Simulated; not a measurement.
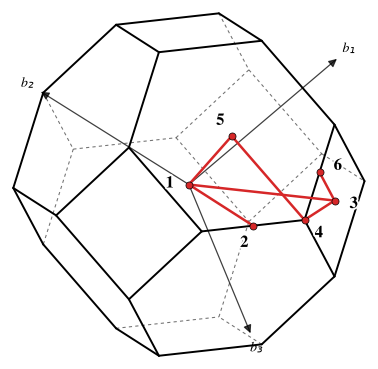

Crystal: Pt, the geometry relaxed with DFT, BLYP, plane waves (420 eV) with PAW, scalar-relativistic; the starting structure was generated, so it need not be a known form of this composition. The first Brillouin zone of a face-centred cubic lattice (cF; extended symbol cF2) is drawn with its special points numbered. The drawing is computed from the coordinates (standard cell, symmetry found to 0.002 Å).

a = 5.892 Å, b = 5.892 Å, c = 5.892 Å, α = 90.00°, β = 90.00°, γ = 90.00°.

Labels and path follow the convention of Hinuma et al. (2017), as computed by seekpath; the arrows show the directions of the reciprocal primitive vectors b₁, b₂, b₃, in which coordinates are given.

### Give the label and coordinates of each numbered point.

```
no.  label      coordinates
  1      Γ        (0, 0, 0)
  2      K  (3/8, 3/8, 3/4)
  3      X    (1/2, 0, 1/2)
  4      W  (1/2, 1/4, 3/4)
  5      L  (1/2, 1/2, 1/2)
  6      U  (5/8, 1/4, 5/8)
```

The BLYP relaxation behind this (2 atoms in its input) took 8.8 s of wall time on 2 threads of Arm Neoverse V1. The command was `dft run input.yaml --threads 2 --pin off --max-ram 5120MiB --backend cpu --events-out ev --progress --plain --runs-dir out`. The host was shared, so the time is rough. The program was a development build.
